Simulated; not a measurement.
# A two-dimensional sheet of HfS₂: a line through a two-coordinate scan

Aim: follow the energy of a two-dimensional sheet of HfS₂ (3 atoms in the cell) along one coordinate, lattice constant a of the sheet (both vectors scaled alike), with the other held at thickness: height of S3 above S1, all heights scaled alike = 3.138 Å.

Method: DFT PBE+D3(BJ), scalar-relativistic, plane waves, PAW.

17 further runs of the same task are left out: 17 set aside as unsound or not needed. Runs told in other sessions of the task aren't counted.

**1. The system as given**

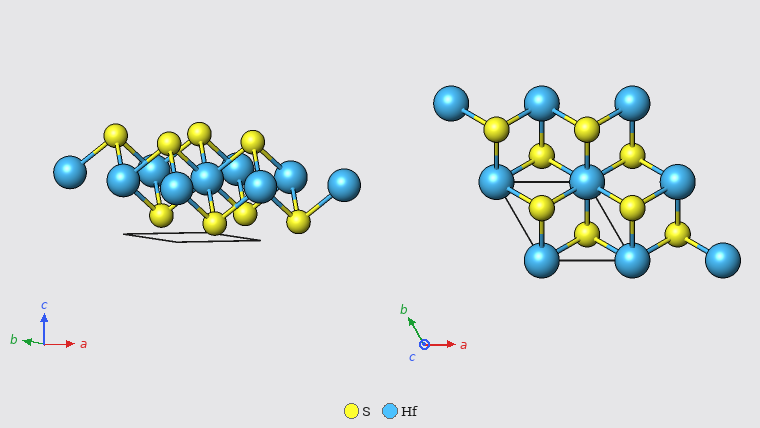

The starting structure, seen from the side (left, normal up) and from above (right) (sulfur yellow, hafnium blue; 2×2 surface cells, with atoms on the cell's edges repeated; the outline under the slab is one cell, and the vacuum is left out).

As a file:

```
CELL_PARAMETERS angstrom
3.40100 0.00000 0.00000
-1.70050 2.94535 0.00000
0.00000 0.00000 31.82470
ATOMIC_POSITIONS crystal
S 0.66667 0.33333 0.45070
Hf 0.00000 0.00000 0.50000
S 0.33333 0.66667 0.54930
```

This is the geometry of the first run shown, built on a cell relaxed beforehand with the same method.

**2. Plan of the line**

Atoms count from 1 in the order of the input.

The lattice constant and the thickness of a sheet are varied, nothing relaxed.

First coordinate, lattice constant a of the sheet (both vectors scaled alike): 7 values from 3.401 to 3.835 Å. Second coordinate, thickness: height of S3 above S1, all heights scaled alike: 7 values from 2.684 to 3.138 Å.

Nothing else is relaxed. Points are written as (first, second).

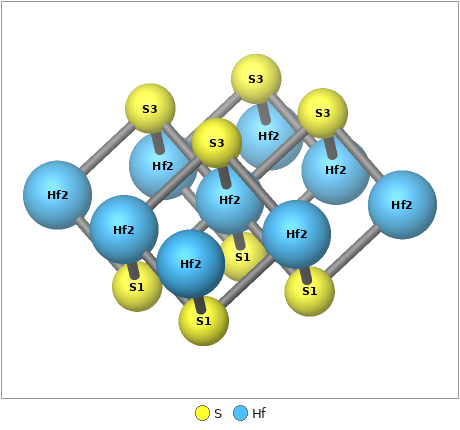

The geometry at (3.401 Å, 3.138 Å).

**3. The run at (3.401 Å, 3.138 Å)**

The sheet is isolated along c: the input cuts the Coulomb interaction between periodic copies.

The input, input.yaml:

```yaml
crystal:
  lattice:
    - [3.401, 0.0, 0.0]
    - [-1.7005, 2.9453523983, 0.0]
    - [0.0, 0.0, 31.8247012176]
  atoms:
    - { symbol: S, position: [0.6666666667, 0.3333333333, 0.450698673] }
    - { symbol: Hf, position: [0.0, 0.0, 0.5] }
    - { symbol: S, position: [0.3333333333, 0.6666666667, 0.549301327] }
  periodic: [true, true, false]
basis:
  ecutwfc: 420
kpoints:
  mp_grid: { grid: [9, 9, 1] }
hamiltonian:
  xc: pbe
  pseudopotentials: { kind: paw, paw: { folder: soft_1 } }
  dispersion: d3bj
scf:
  occupations: { method: gaussian, width: 0.02 }
output:
  forces: true
  stress: true
  eigenvalues: true
```

Run with:

```bash
$ dft run input.yaml --threads 1 --pin off --max-ram 3072MiB --backend cpu --events-out ev --progress --plain --runs-dir out
```

The program printed, cut to the lines that bear on the results:

```text
Warning: RAYON_NUM_THREADS=1 ignored (pool sized by the plan → 1); use --threads N
[...]
Pseudopotentials: kind: paw
Pseudopotential: S, paw, valence charge 6, recommended cutoff 420 eV (normal), <dir>
Pseudopotential: Hf, paw, valence charge 26, recommended cutoff 420 eV (normal), <dir>
Functional definition: PBE
[...]
Crystal: 3 atoms, lattice volume = 318.793 Å³
Basis set: ecut = 420 eV, 6239 PW (Γ), exchange–correlation on 48×48×432 points (8 copies of the dense FFT grid, shifted against one another)
Bands: 23, of which v1, the nominal top of the filled ones, is band 19 counted from 1 (18 counted from 0)
Symmetry: 12 space group operations
Space group: P-3m1 (ITA 164), of the structure as read, at distance tolerance 6.8e-5 Å
k-points: 12 of 81
[...]
SCF iter   1: F=—  HF=-17532.188419 eV  |F-HF|=—  |Δ(HF+E_count)|=         —  Δρ=2.27e-2  dr2=2.40e0  ethr=3.10e-3  ⟨swp⟩=18.4  Hψ=2420  notcnv=0
[...]
SCF iter   9: F=-17531.436608 eV  HF=-17531.436608 eV  |F-HF|=1.15e-8  |Δ(HF+E_count)|=   1.52e-7  Δρ=2.14e-6  dr2=1.76e-8  ethr=2.63e-10  ⟨swp⟩=13.5  Hψ=1881  notcnv=0
[...]
SCF converged after 9 iterations
Free energy (F): -17531.436608 eV
[...]
E sigma→0 (E₀):  -17531.436608 eV
Fermi energy:    -5.561932 eV
[...]
--- Forces (eV/Å), atoms counted from 1 ---
  atom   1  S     -0.00000000     0.00000000     0.29393459
  atom   2  Hf    -0.00000000    -0.00000000     0.00000000
  atom   3  S      0.00000000    -0.00000000    -0.29393459
[...]
--- 2D stress c σ (N/m, compression-positive) ---
        6.952249       0.000000       0.000000
        0.000000       6.952249       0.000000
        0.000000       0.000000       0.000000
  P = ½ c Tr σ = 6.9522 N/m
--- Band table (eV; the first three rows and the last of 12) ---
  k-point 0: bands = ["-67.7543", "-36.4568", "-36.2937", "-36.2937", "-19.3643", "-18.2083", "-17.6777", "-17.6539", "-17.6539", "-17.6335", "-17.6321", "-17.6321", "-17.4760", "-10.8710", "-8.2382", "-8.2382", "-7.5316", "-5.6892", "-5.6892", "-3.9292", "-3.8177", "-3.8177", "-0.6114"]
[...]
```

Run time: 4.8 s. Hardware: 1 thread of Intel Xeon 6975P-C (Granite Rapids), shared host; peak memory 0.54 GiB.

From the log: gap on the mesh 0.26 eV (a mesh can miss band crossings, so it may be none).

**4. Changed: ecutrho_ratio 4, mp_grid.shift [0.5, 0.5, 0.0], ecutwfc left out**

input.yaml, as its differences from that of step 3:

```diff
@@ -11,5 +11,5 @@
 basis:
-  ecutwfc: 420
+  ecutrho_ratio: 4
 kpoints:
-  mp_grid: { grid: [9, 9, 1] }
+  mp_grid: { grid: [9, 9, 1], shift: [0.5, 0.5, 0.0] }
 hamiltonian:
@@ -22,3 +22,3 @@
   forces: true
+  eigenvalues: true
   stress: true
-  eigenvalues: true
```

Run with:

```bash
$ dft run input.yaml --threads 1 --pin off --max-ram 3072MiB --backend cpu --events-out ev --progress --plain --runs-dir out
```

The program printed, cut to the lines that bear on the results:

```text
Warning: crystal.symmetry: narrowed to the stabiliser of the k-point mesh — unitary ops 12 → 4; excluded 8 operations that carry a point of the 9×9×1 mesh (shift [0.5, 0.5, 0]) off the mesh (the run samples exactly the mesh kpoints.mp_grid names, as under crystal.symmetry.detect: false, [...]
Warning: RAYON_NUM_THREADS=1 ignored (pool sized by the plan → 1); use --threads N
[...]
[... 4 set-up lines as earlier in the session ...]
[...]
Crystal: 3 atoms, lattice volume = 318.793 Å³
Basis set: ecut = 420 eV, 6239 PW (Γ), exchange–correlation on 48×48×432 points (8 copies of the dense FFT grid, shifted against one another)
Bands: 23, of which v1, the nominal top of the filled ones, is band 19 counted from 1 (18 counted from 0)
Symmetry: 4 space group operations
k-points: 25 of 81
[...]
SCF iter   1: F=—  HF=-17532.190493 eV  |F-HF|=—  |Δ(HF+E_count)|=         —  Δρ=2.26e-2  dr2=2.39e0  ethr=3.10e-3  ⟨swp⟩=18.9  Hψ=5314  notcnv=0
[...]
SCF iter  10: F=-17531.441894 eV  HF=-17531.441894 eV  |F-HF|=1.03e-8  |Δ(HF+E_count)|=   2.68e-7  Δρ=1.27e-6  dr2=4.23e-9  ethr=2.63e-10  ⟨swp⟩=12.0  Hψ=4009  notcnv=0
[...]
SCF converged after 10 iterations
Free energy (F): -17531.441894 eV
[...]
E sigma→0 (E₀):  -17531.441894 eV
Fermi energy:    -5.641577 eV
[...]
--- Forces (eV/Å), atoms counted from 1 ---
  atom   1  S     -0.00061633     0.00035584     0.28486697
  atom   2  Hf     0.00000000     0.00000000     0.00000000
  atom   3  S      0.00061633    -0.00035584    -0.28486697
[...]
--- 2D stress c σ (N/m, compression-positive) ---
        6.830262       0.057713       0.000000
        0.057713       6.896903       0.000000
        0.000000       0.000000       0.000000
  P = ½ c Tr σ = 6.8636 N/m
--- Band table (eV; the first three rows and the last of 25) ---
  k-point 0: bands = ["-67.7462", "-36.4429", "-36.3213", "-36.2960", "-19.2388", "-18.1898", "-17.6694", "-17.6455", "-17.6441", "-17.6312", "-17.6269", "-17.6261", "-17.4735", "-10.7088", "-8.7350", "-8.1903", "-7.1584", "-6.4736", "-6.0582", "-3.9067", "-3.7050", "-3.3749", "-0.8836"]
[...]
```

Wall time 7.6 s (1 thread of Intel Xeon 6975P-C (Granite Rapids), shared host); peak memory 0.59 GiB.

```tsv
run	ending	energy change	gap (eV)	force (eV/Å)	cycles	time
step 3	converged	0	0.26	0.29	9	4.8 s
variant	converged	-1.8 meV/atom	0.35	0.28	10	7.6 s
```

Changing the k-point mesh moves the energy by -1.8 meV/atom, and the gap on the mesh goes from 0.26 to 0.35 eV. The energy is not variational in the mesh, so the sign tells nothing. A gap read on a mesh depends on which points the mesh holds, and a coarse mesh shifts the density too. Cost: 10 SCF cycles against 9, 7.6 s against 4.8 s.

**5. The run at (3.474 Å, 3.138 Å)**

input.yaml, as its differences from that of step 3:

```diff
@@ -2,4 +2,4 @@
   lattice:
-    - [3.401, 0.0, 0.0]
-    - [-1.7005, 2.9453523983, 0.0]
+    - [3.474, 0.0, 0.0]
+    - [-1.737, 3.0085722528, 0.0]
     - [0.0, 0.0, 31.8247012176]
```

Run with:

```bash
$ dft run input.yaml --threads 1 --pin off --max-ram 3072MiB --backend cpu --events-out ev --progress --plain --runs-dir out
```

The program printed, cut to the lines that bear on the results:

```text
Warning: RAYON_NUM_THREADS=1 ignored (pool sized by the plan → 1); use --threads N
[...]
[... 4 set-up lines as earlier in the session ...]
[...]
Crystal: 3 atoms, lattice volume = 332.625 Å³
Basis set: ecut = 420 eV, 6485 PW (Γ), exchange–correlation on 48×48×432 points (8 copies of the dense FFT grid, shifted against one another)
Bands: 23, of which v1, the nominal top of the filled ones, is band 19 counted from 1 (18 counted from 0)
[... 1 set-up line as earlier in the session ...]
Space group: P-3m1 (ITA 164), of the structure as read, at distance tolerance 6.9e-5 Å
k-points: 12 of 81
[...]
SCF iter   1: F=—  HF=-17532.368479 eV  |F-HF|=—  |Δ(HF+E_count)|=         —  Δρ=2.28e-2  dr2=2.67e0  ethr=3.10e-3  ⟨swp⟩=17.2  Hψ=2424  notcnv=0
[...]
SCF iter  10: F=-17531.572221 eV  HF=-17531.572221 eV  |F-HF|=4.39e-8  |Δ(HF+E_count)|=   6.49e-7  Δρ=2.63e-6  dr2=2.38e-8  ethr=2.63e-10  ⟨swp⟩=9.2  Hψ=2208  notcnv=0
[...]
SCF converged after 10 iterations
Free energy (F): -17531.572221 eV
[...]
E sigma→0 (E₀):  -17531.572221 eV
Fermi energy:    -5.647772 eV
[...]
--- Forces (eV/Å), atoms counted from 1 ---
  atom   1  S      0.00000000     0.00000000     0.67840489
  atom   2  Hf     0.00000000     0.00000000     0.00000000
  atom   3  S      0.00000000    -0.00000000    -0.67840489
[...]
--- 2D stress c σ (N/m, compression-positive) ---
        3.166379       0.000000       0.000000
        0.000000       3.166379       0.000000
        0.000000       0.000000       0.000000
  P = ½ c Tr σ = 3.1664 N/m
--- Band table (eV; the first three rows and the last of 12) ---
  k-point 0: bands = ["-68.0237", "-36.6782", "-36.5553", "-36.5553", "-19.2244", "-18.2611", "-17.9544", "-17.9294", "-17.9294", "-17.9155", "-17.9138", "-17.9138", "-17.6407", "-10.7313", "-8.3396", "-8.3396", "-7.4880", "-5.9015", "-5.9015", "-3.9733", "-3.9733", "-3.9121", "-0.8186"]
[...]
```

Wall time 4.7 s (1 thread of Intel Xeon 6975P-C (Granite Rapids), shared host); peak memory 0.55 GiB.

This gives gap on the mesh 0.51 eV (a mesh can miss band crossings, so it may be none).

**6. Grid point (3.546 Å, 3.138 Å)**

input.yaml, as its differences from that of step 5:

```diff
@@ -2,4 +2,4 @@
   lattice:
-    - [3.474, 0.0, 0.0]
-    - [-1.737, 3.0085722528, 0.0]
+    - [3.546, 0.0, 0.0]
+    - [-1.773, 3.0709260818, 0.0]
     - [0.0, 0.0, 31.8247012176]
```

Run with:

```bash
$ dft run input.yaml --threads 1 --pin off --max-ram 3072MiB --backend cpu --events-out ev --progress --plain --runs-dir out
```

The program printed, cut to the lines that bear on the results:

```text
[...]
SCF converged after 10 iterations
Free energy (F): -17531.614354 eV
[...]
E sigma→0 (E₀):  -17531.614354 eV
Fermi energy:    -5.724606 eV
[...]
--- Forces (eV/Å), atoms counted from 1 ---
  atom   1  S      0.00000000    -0.00000000     1.00875607
  atom   2  Hf     0.00000000     0.00000000     0.00000000
  atom   3  S      0.00000000     0.00000000    -1.00875607
[...]
--- 2D stress c σ (N/m, compression-positive) ---
        0.019436       0.000000       0.000000
        0.000000       0.019436       0.000000
        0.000000       0.000000       0.000000
  P = ½ c Tr σ = 0.0194 N/m
--- Band table (eV; the first three rows and the last of 12) ---
  k-point 0: bands = ["-68.2820", "-36.8971", "-36.8021", "-36.8021", "-19.0917", "-18.3859", "-18.2199", "-18.1934", "-18.1934", "-18.1843", "-18.1831", "-18.1831", "-17.7237", "-10.5967", "-8.4218", "-8.4218", "-7.4442", "-6.0860", "-6.0860", "-4.1159", "-4.1159", "-3.9219", "-1.0533"]
[...]
```

It took 5.8 s on 1 thread of Intel Xeon 6975P-C (Granite Rapids), shared host; peak memory 0.54 GiB.

From the log: gap on the mesh 0.72 eV; ionisation potential 6.09 eV; electron affinity 5.36 eV.

(Part 1 of 2 ends here.)
